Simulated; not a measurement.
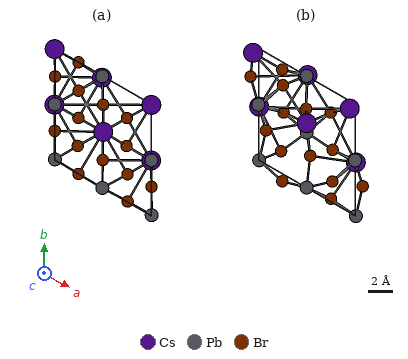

The structure of a crystal of CsPbBr3 (set up in P1) before (left) and after (right) a relaxation, at one scale.

Style: ball-and-stick. Shown: the cell of the calculation, along the c axis.

Theory: DFT PBEsol, scalar-relativistic, plane waves, PAW.

Input
```yaml
crystal:
  lattice:
    - [-5.879665856, 5.879665856, 5.879665856]
    - [5.879665856, -5.879665856, 5.879665856]
    - [5.879665856, 5.879665856, -5.879665856]
  atoms:
    - { symbol: Cs, position: [-6.58594e-05, -0.0068021196, 0.0022720707] }
    - { symbol: Cs, position: [0.5024882012, 0.5027918945, 0.0032441629] }
    - { symbol: Cs, position: [0.488786197, -0.0183070845, 0.4870658847] }
    - { symbol: Cs, position: [-0.0020888036, 0.4946307002, 0.497322308] }
    - { symbol: Pb, position: [0.4995980818, 0.5051422555, 0.5022005256] }
    - { symbol: Pb, position: [0.002993978, 0.0072313654, 0.5038735103] }
    - { symbol: Pb, position: [0.0003162292, 0.4982444319, -0.0011204851] }
    - { symbol: Pb, position: [0.4931904574, -0.0035923953, -0.0004252324] }
    - { symbol: Br, position: [0.7475377598, 0.7497293523, 0.4932008179] }
    - { symbol: Br, position: [0.2384995777, 0.2454879583, 0.4988165949] }
    - { symbol: Br, position: [0.2477711458, 0.7439672439, -0.0018978943] }
    - { symbol: Br, position: [0.7536546366, 0.2493729096, 0.0017089843] }
    - { symbol: Br, position: [0.2455898027, 0.499767741, 0.25152211] }
    - { symbol: Br, position: [0.7547001843, 0.0063685664, 0.2607132842] }
    - { symbol: Br, position: [0.7435525909, 0.4972582007, 0.7480361412] }
    - { symbol: Br, position: [0.2467626543, -0.0014434322, 0.7445647154] }
    - { symbol: Br, position: [0.5012995498, 0.7449720796, 0.7509389915] }
    - { symbol: Br, position: [0.0016807459, 0.2614886439, 0.748453908] }
    - { symbol: Br, position: [0.0050124714, 0.7501760097, 0.2553194654] }
    - { symbol: Br, position: [0.4975185879, 0.2483420836, 0.2484180073] }
basis:
  ecutwfc: 420
  xc_grid: 2
kpoints:
  mp_grid: { grid: [2, 2, 2], shift: [0.5, 0.5, 0.5] }
hamiltonian:
  xc: pbesol
scf:
  occupations: { method: gaussian, width: 0.02 }
output:
  forces: true
  stress: false
  eigenvalues: true
relax:
  adjacent_minimum: "off"
  f_tol: 0.03
  max_steps: 25
```

Launched with:
```bash
dft run input.yaml --threads 8 --pin off --max-ram 14336MiB --backend cpu --events-out ev --progress --plain --runs-dir out
```

Question: Summarise the run.

Answer: Over 16 geometry steps the energy falls by 22.9 meV per atom. Largest force component: 0.53 eV/Å at the start, 0.018 eV/Å at the end. The forces were under the threshold at step 4 (counted from 0), but the run went on from there. Cs2 moves most: 0.94 Å along [0 1 1]. Largest moves by element: Cs 0.94 Å, Br 0.74 Å, Pb 0.09 Å. The cell doesn't change. Among the contacts that change: Cs2–Br12 4.196 → 5.546 Å, Cs2–Br10 4.196 → 5.529 Å, Cs2–Br16 4.193 → 5.505 Å, Cs2–Br15 4.127 → 5.410 Å. Near contacts open: Cs2–Br10 (4.20 → 5.53 Å), Cs2–Br12 (4.20 → 5.55 Å), Cs2–Br15 (4.13 → 5.41 Å), Cs2–Br16 (4.19 → 5.50 Å). Among the angles between lasting bonds that change: Cs2–Br19–Pb7 89.5° → 118.2°, Cs2–Br18–Pb6 89.4° → 116.0°, Pb6–Br16–Pb8 177.8° → 151.5°. The space group stays P1 (No. 1). The run took 2.3 min on 8 threads of Arm Neoverse V1, with other jobs on the host, peak memory 2 GiB.
